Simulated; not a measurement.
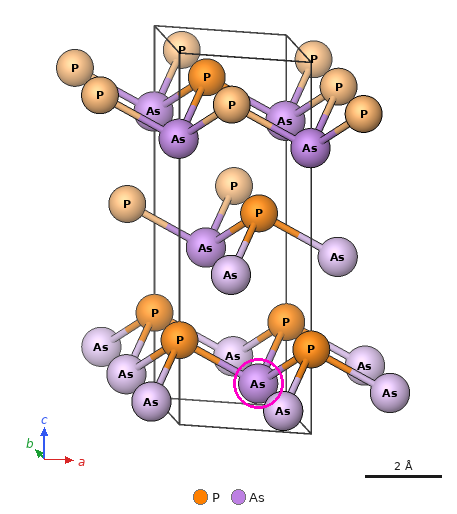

An orthographic ball-and-stick view of the structure, slightly off an axis. The lines enclose the drawn cell (a repeat of the simulation cell); boundary atoms appear with their images. Periodic images bonded to atoms of the box are shown as well, in fainter colours.

> What ratio of elements does the structure have?

AsP. The cell holds 3 As, 3 P, counting shared atoms by their share.

> Identify the circled atom and its coordination.

It is an arsenic atom, bonded to three P in a trigonal pyramidal arrangement at about 2.4 to 2.5 Å.

> Describe the coordination of P.

Each P has three As in a trigonal pyramidal arrangement at about 2.4 to 2.5 Å.

> How do the bonded atoms link up through the crystal?

The bonds build AsP layers parallel to (001).

The structure was taken from a structure listed in the Materials Project. The cell was then strained or its atoms displaced on purpose. It went into a calculation with the program.

The PBE single point behind this (2 atoms in its input) took 95 s of wall time on one thread (processor not recorded). The program was a development build.
